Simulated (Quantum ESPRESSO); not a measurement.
# Ti₂O: single-point calculation (part 1 of 3)

- system: Ti₂O (P-3m1, 3 atoms in the cell)
- method: Kohn-Sham DFT of a periodic cell, PBEsol, DFT+U, GBRV 1.5 PBEsol, no spin polarisation (Quantum ESPRESSO 7.5)

The structure derives from an entry of the Crystallography Open Database.

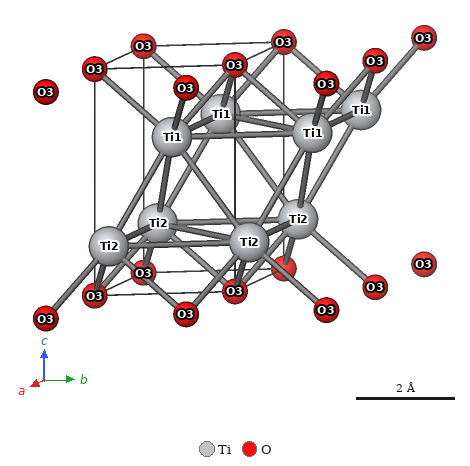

Fig. 1: The structure as given in the input (ball-and-stick view of the cell of the calculation, repeated 2 × 2 × 1, seen slightly off an axis; atoms are numbered from 1 in the order of the input). An atom can appear more than once, as a periodic image.

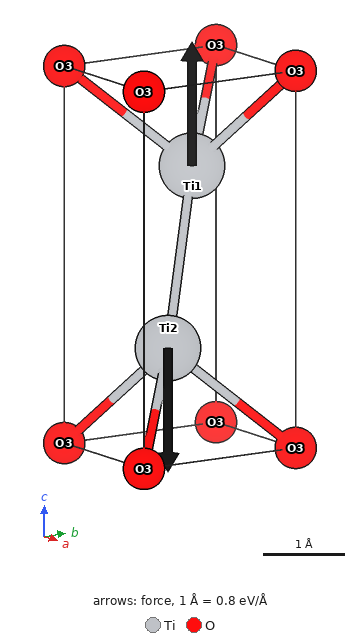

Fig. 2: Forces on the atoms as black arrows (ball-and-stick view of the cell of the calculation, seen slightly off an axis; atoms are numbered from 1 in the order of the input). The largest act on Ti1, Ti2 (1.25 eV/Å). The geometry is not a stationary point of this energy.

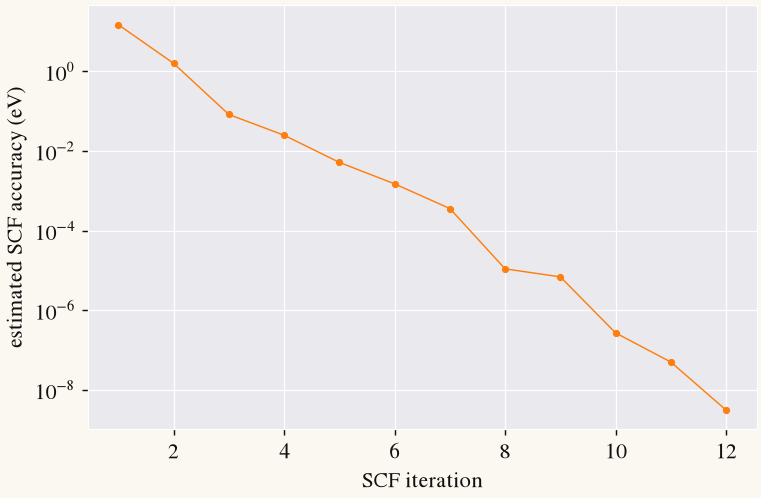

Fig. 3: Convergence of the self-consistent field: estimated SCF accuracy against the iteration. The field takes 12 iterations in all.

The input and output of the run follow.

## Input file
```
&CONTROL
  calculation = 'scf'
  prefix = 'pwscf'
  outdir = './tmp'
  pseudo_dir = './pseudo'
  tprnfor = .true.
  tstress = .true.
  disk_io = 'low'
/
&SYSTEM
  ibrav = 0
  celldm(1) = 8
  nat = 3
  ntyp = 2
  ecutwfc = 45
  ecutrho = 360
  nbnd = 25
  occupations = 'smearing'
  smearing = 'fd'
  degauss = 0.00367493
/
&ELECTRONS
  conv_thr = 6d-10
  electron_maxstep = 120
  mixing_beta = 0.3
/
ATOMIC_SPECIES
Ti    47.8670 ti_pbesol_v1.4.uspp.F.UPF
O     15.9990 o_pbesol_v1.2.uspp.F.UPF
CELL_PARAMETERS alat
  0.6896083060291   0.0000000000000   0.0000000000000
 -0.3448041530145   0.5972183116800   0.0000000000000
  0.0000000000000   0.0000000000000   1.1132849031702
ATOMIC_POSITIONS crystal
Ti     0.3333333333    0.6666666667    0.7212600000
Ti     0.6666666667    0.3333333333    0.2787400000
O      0.0000000000    0.0000000000    0.0000000000
K_POINTS automatic
10 10 6 0 0 0
HUBBARD {ortho-atomic}
U Ti-3d 2.0
```

## File pp_density.in
```
&INPUTPP
  prefix = 'pwscf'
  outdir = './tmp'
  filplot = 'density.dat'
  plot_num = 0
/
&PLOT
  nfile = 1
  filepp(1) = 'density.dat'
  iflag = 3
  output_format = 6
  fileout = 'density.cube'
/
```

## File pp_potential.in
```
&INPUTPP
  prefix = 'pwscf'
  outdir = './tmp'
  filplot = 'potential.dat'
  plot_num = 11
/
&PLOT
  nfile = 1
  filepp(1) = 'potential.dat'
  iflag = 3
  output_format = 6
  fileout = 'potential.cube'
/
```

Command:
```bash
OMP_NUM_THREADS=1 mpirun -n 2 pw.x -nk 2 -in pw.in > pw.out
OMP_NUM_THREADS=1 mpirun -n 1 pp.x -in pp_density.in > pp_density.out
OMP_NUM_THREADS=1 mpirun -n 1 pp.x -in pp_potential.in > pp_potential.out
```

## Log
```
This program is part of the open-source Quantum ESPRESSO suite
     for quantum simulation of materials; please cite
         "P. Giannozzi et al., J. Phys.:Condens. Matter 21 395502 (2009);
         "P. Giannozzi et al., J. Phys.:Condens. Matter 29 465901 (2017);
         "P. Giannozzi et al., J. Chem. Phys. 152 154105 (2020);
          URL
     in publications or presentations arising from this work. More details at

     Message from routine setup:
     using ibrav=0 with symmetry is DISCOURAGED, use correct ibrav instead

     K-points division:     npool     =       2
     Subspace diagonalization in iterative solution of the eigenvalue problem:
     a serial algorithm will be used

     G-vector sticks info
     --------------------
     sticks:   dense  smooth     PW     G-vecs:    dense   smooth      PW
     Sum         757     379    121                27149     9525    1701

     Using Slab Decomposition

     bravais-lattice index     =            0
     lattice parameter (alat)  =       8.0000  a.u.
     unit-cell volume          =     234.7534 (a.u.)^3
     number of atoms/cell      =            3
     number of atomic types    =            2
     number of electrons       =        30.00
     number of Kohn-Sham states=           25
     kinetic-energy cutoff     =      45.0000  Ry
     charge density cutoff     =     360.0000  Ry
     scf convergence threshold =      6.0E-10
     mixing beta               =       0.3000
     number of iterations used =            8  plain     mixing
     Exchange-correlation= SLA  PW   PSX  PSC
                           (   1   4  10   8   0   0   0)
     Hubbard projectors: ortho-atomic
     Hubbard parameters of DFT+U (Dudarev formulation) in eV:
     U(Ti-3d) =  2.0000

     Internal variables: lda_plus_u =T, lda_plus_u_kind = 0

     Internal variables: orbital_resolved =F, hub_pot_fix =F, apply_U = F

     celldm(1)=   8.000000  celldm(2)=   0.000000  celldm(3)=   0.000000
     celldm(4)=   0.000000  celldm(5)=   0.000000  celldm(6)=   0.000000

     crystal axes: (cart. coord. in units of alat)
               a(1) = (   0.689608   0.000000   0.000000 )
               a(2) = (  -0.344804   0.597218   0.000000 )
               a(3) = (   0.000000   0.000000   1.113285 )

     reciprocal axes: (cart. coord. in units 2 pi/alat)
               b(1) = (  1.450099  0.837215 -0.000000 )
               b(2) = (  0.000000  1.674430  0.000000 )
               b(3) = (  0.000000 -0.000000  0.898243 )

     PseudoPot. # 1 for Ti read from file:
     ti_pbesol_v1.4.uspp.F.UPF
     Pseudo is Ultrasoft + core correction, Zval = 12.0
     Generated by new atomic code, or converted to UPF format
     Using radial grid of  851 points,  6 beta functions with:
                l(1) =   0
                l(2) =   0
                l(3) =   1
                l(4) =   1
                l(5) =   2
                l(6) =   2
     Q(r) pseudized with  6 coefficients,  rinner =    1.000   1.000   1.000
                                                       1.000   1.000

     PseudoPot. # 2 for O  read from file:
     o_pbesol_v1.2.uspp.F.UPF
     Pseudo is Ultrasoft + core correction, Zval =  6.0
     Generated by new atomic code, or converted to UPF format
     Using radial grid of  737 points,  5 beta functions with:
                l(1) =   0
                l(2) =   0
                l(3) =   1
                l(4) =   1
                l(5) =   2
     Q(r) pseudized with  8 coefficients,  rinner =    0.900   0.900   0.900
                                                       0.900   0.900

     atomic species   valence    mass     pseudopotential
     Ti               12.00    47.86700     Ti( 1.00)
     O                 6.00    15.99900     O ( 1.00)

     12 Sym. Ops., with inversion, found

   Cartesian axes

     site n.     atom                  positions (alat units)
         1        Ti     tau(   1) = (  -0.0000000   0.3981455   0.8029679  )
         2        Ti     tau(   2) = (   0.3448042   0.1990728   0.3103170  )
         3        O      tau(   3) = (   0.0000000   0.0000000   0.0000000  )

     number of k points=    72  Fermi-Dirac smearing, width (Ry)=  0.0037
                       cart. coord. in units 2pi/alat
        k(    1) = (   0.0000000   0.0000000   0.0000000), wk =   0.0033333
        k(    2) = (   0.0000000   0.0000000   0.1497071), wk =   0.0066667
        k(    3) = (   0.0000000   0.0000000   0.2994142), wk =   0.0066667
        k(    4) = (   0.0000000   0.0000000  -0.4491213), wk =   0.0033333
        k(    5) = (   0.0000000   0.1674430   0.0000000), wk =   0.0200000
        k(    6) = (   0.0000000   0.1674430   0.1497071), wk =   0.0200000
        k(    7) = (   0.0000000   0.1674430   0.2994142), wk =   0.0200000
        k(    8) = (   0.0000000   0.1674430  -0.4491213), wk =   0.0200000
        k(    9) = (   0.0000000   0.3348859   0.0000000), wk =   0.0200000
        k(   10) = (   0.0000000   0.3348859   0.1497071), wk =   0.0200000
        k(   11) = (   0.0000000   0.3348859   0.2994142), wk =   0.0200000
        k(   12) = (   0.0000000   0.3348859  -0.4491213), wk =   0.0200000
        k(   13) = (   0.0000000   0.5023289   0.0000000), wk =   0.0200000
        k(   14) = (   0.0000000   0.5023289   0.1497071), wk =   0.0200000
        k(   15) = (   0.0000000   0.5023289   0.2994142), wk =   0.0200000
        k(   16) = (   0.0000000   0.5023289  -0.4491213), wk =   0.0200000
        k(   17) = (   0.0000000   0.6697718   0.0000000), wk =   0.0200000
        k(   18) = (   0.0000000   0.6697718   0.1497071), wk =   0.0200000
        k(   19) = (   0.0000000   0.6697718   0.2994142), wk =   0.0200000
        k(   20) = (   0.0000000   0.6697718  -0.4491213), wk =   0.0200000
        k(   21) = (   0.0000000  -0.8372148   0.0000000), wk =   0.0100000
        k(   22) = (   0.0000000  -0.8372148   0.1497071), wk =   0.0200000
        k(   23) = (   0.0000000  -0.8372148   0.2994142), wk =   0.0200000
        k(   24) = (   0.0000000  -0.8372148  -0.4491213), wk =   0.0100000
        k(   25) = (   0.1450099   0.2511644   0.0000000), wk =   0.0200000
        k(   26) = (   0.1450099   0.2511644   0.1497071), wk =   0.0400000
        k(   27) = (   0.1450099   0.2511644   0.2994142), wk =   0.0400000
        k(   28) = (   0.1450099   0.2511644  -0.4491213), wk =   0.0200000
        k(   29) = (   0.1450099   0.4186074   0.0000000), wk =   0.0400000
        k(   30) = (   0.1450099   0.4186074   0.1497071), wk =   0.0400000
        k(   31) = (   0.1450099   0.4186074   0.2994142), wk =   0.0400000
        k(   32) = (   0.1450099   0.4186074  -0.4491213), wk =   0.0400000
        k(   33) = (   0.1450099   0.5860503   0.0000000), wk =   0.0400000
        k(   34) = (   0.1450099   0.5860503   0.1497071), wk =   0.0400000
        k(   35) = (   0.1450099   0.5860503   0.2994142), wk =   0.0400000
        k(   36) = (   0.1450099   0.5860503  -0.4491213), wk =   0.0400000
        k(   37) = (   0.1450099   0.7534933   0.0000000), wk =   0.0400000
        k(   38) = (   0.1450099   0.7534933   0.1497071), wk =   0.0400000
        k(   39) = (   0.1450099   0.7534933   0.2994142), wk =   0.0400000
        k(   40) = (   0.1450099   0.7534933  -0.4491213), wk =   0.0400000
        k(   41) = (   0.2900197   0.5023289   0.0000000), wk =   0.0200000
        k(   42) = (   0.2900197   0.5023289   0.1497071), wk =   0.0400000
        k(   43) = (   0.2900197   0.5023289   0.2994142), wk =   0.0400000
        k(   44) = (   0.2900197   0.5023289  -0.4491213), wk =   0.0200000
        k(   45) = (   0.2900197   0.6697718   0.0000000), wk =   0.0400000
        k(   46) = (   0.2900197   0.6697718   0.1497071), wk =   0.0400000
        k(   47) = (   0.2900197   0.6697718   0.2994142), wk =   0.0400000
        k(   48) = (   0.2900197   0.6697718  -0.4491213), wk =   0.0400000
        k(   49) = (   0.2900197   0.8372148   0.0000000), wk =   0.0200000
        k(   50) = (   0.2900197   0.8372148   0.1497071), wk =   0.0400000
        k(   51) = (   0.2900197   0.8372148   0.2994142), wk =   0.0400000
        k(   52) = (   0.2900197   0.8372148  -0.4491213), wk =   0.0200000
        k(   53) = (   0.4350296   0.7534933   0.0000000), wk =   0.0200000
        k(   54) = (   0.4350296   0.7534933   0.1497071), wk =   0.0400000
        k(   55) = (   0.4350296   0.7534933   0.2994142), wk =   0.0400000
        k(   56) = (   0.4350296   0.7534933  -0.4491213), wk =   0.0200000
        k(   57) = (   0.0000000   0.1674430  -0.1497071), wk =   0.0200000
        k(   58) = (   0.0000000   0.1674430  -0.2994142), wk =   0.0200000
        k(   59) = (   0.0000000   0.3348859  -0.1497071), wk =   0.0200000
        k(   60) = (   0.0000000   0.3348859  -0.2994142), wk =   0.0200000
        k(   61) = (   0.0000000   0.5023289  -0.1497071), wk =   0.0200000
        k(   62) = (   0.0000000   0.5023289  -0.2994142), wk =   0.0200000
        k(   63) = (   0.0000000   0.6697718  -0.1497071), wk =   0.0200000
        k(   64) = (   0.0000000   0.6697718  -0.2994142), wk =   0.0200000
        k(   65) = (  -0.1450099   0.4186074  -0.1497071), wk =   0.0400000
        k(   66) = (  -0.1450099   0.4186074  -0.2994142), wk =   0.0400000
        k(   67) = (  -0.1450099   0.5860503  -0.1497071), wk =   0.0400000
        k(   68) = (  -0.1450099   0.5860503  -0.2994142), wk =   0.0400000
        k(   69) = (  -0.1450099   0.7534933  -0.1497071), wk =   0.0400000
        k(   70) = (  -0.1450099   0.7534933  -0.2994142), wk =   0.0400000
        k(   71) = (  -0.2900197   0.6697718  -0.1497071), wk =   0.0400000
        k(   72) = (  -0.2900197   0.6697718  -0.2994142), wk =   0.0400000

     Dense  grid:    27149 G-vectors     FFT dimensions: (  36,  36,  54)

     Smooth grid:     9525 G-vectors     FFT dimensions: (  24,  24,  40)

     Check: negative core charge=   -0.000016

     Initial potential from superposition of free atoms

     starting charge      27.9999, renormalised to      30.0000

     negative rho (up, down):  1.466E-03 0.000E+00

     STARTING HUBBARD OCCUPATIONS:

     =================== HUBBARD OCCUPATIONS ===================
     ------------------------ ATOM    1 ------------------------
     Tr[ns(  1)] =   1.00000
     eigenvalues:
       0.100  0.100  0.100  0.100  0.100
     eigenvectors (columns):
       1.000  0.000  0.000  0.000  0.000
       0.000  1.000  0.000  0.000  0.000
       0.000  0.000  1.000  0.000  0.000
       0.000  0.000  0.000  1.000  0.000
       0.000  0.000  0.000  0.000  1.000
     occupation matrix ns (before diag.):
       0.100  0.000  0.000  0.000  0.000
       0.000  0.100  0.000  0.000  0.000
       0.000  0.000  0.100  0.000  0.000
       0.000  0.000  0.000  0.100  0.000
       0.000  0.000  0.000  0.000  0.100
     ------------------------ ATOM    2 ------------------------
     Tr[ns(  2)] =   1.00000
     eigenvalues:
       0.100  0.100  0.100  0.100  0.100
     eigenvectors (columns):
       1.000  0.000  0.000  0.000  0.000
       0.000  1.000  0.000  0.000  0.000
       0.000  0.000  1.000  0.000  0.000
       0.000  0.000  0.000  1.000  0.000
       0.000  0.000  0.000  0.000  1.000
     occupation matrix ns (before diag.):
       0.100  0.000  0.000  0.000  0.000
       0.000  0.100  0.000  0.000  0.000
       0.000  0.000  0.100  0.000  0.000
       0.000  0.000  0.000  0.100  0.000
       0.000  0.000  0.000  0.000  0.100

     Number of occupied Hubbard levels =    2.0000

     Atomic wfc used for Hubbard projectors are orthogonalized

     Starting wfcs are   24 randomized atomic wfcs +    1 random wfcs

     Self-consistent Calculation

     iteration #  1     ecut=    45.00 Ry     beta= 0.30
     Davidson diagonalization with overlap
     ethr =  1.00E-02,  avg # of iterations =  4.0
```

Run time: the PBEsol+U single point behind this (3 atoms in its input) took 18 s on 2 MPI ranks of Intel Xeon 6975P-C (Granite Rapids). The host was shared, so the time is rough.
